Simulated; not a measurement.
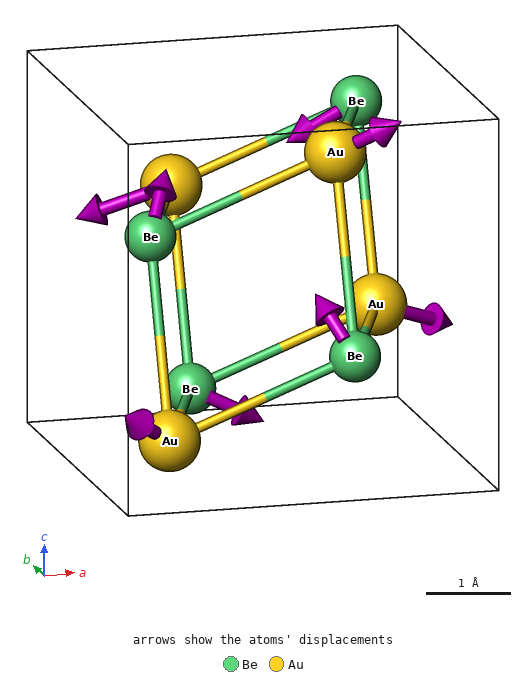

Phonons of solid BeAu, at the zone centre. The optical levels lie at 71, 105 (×2), 107 (×3), 131 (×3), 294 (×3), 303 (×2), 307 (×3), 418 (×3), 421 cm⁻¹. One mode is drawn. Displacements are drawn as purple arrows; their common scale and sign are arbitrary. A ball-and-stick model of the cell of the calculation, seen slightly off an axis.

Method: DFT LDA, scalar-relativistic, plane waves, PAW. Set-up: plane-wave cutoff 420 eV; k-point mesh 8 × 8 × 8; occupations fermi dirac; smearing width 0.15 eV; no spin polarisation.

The frequencies depend somewhat on the k-mesh and the smearing.

Q: Which of these frequencies is the drawn mode's?

A: The level at 131 cm⁻¹. This is the T mode (triply degenerate; one member of the set is drawn), optical level 4 of 9, counted from below, infrared- and Raman-active by symmetry. The kinetic energy is shared as Au 97 %, Be 3 %. The crystal is a metal, so free carriers screen the infrared response.

The LDA phonon run behind this took 7.1 min of wall time on 2 threads of Intel Xeon at 2.5 GHz (Skylake/Cascade Lake), with a peak memory of 3.5 GiB. The host was shared with other jobs. The program was a development build.
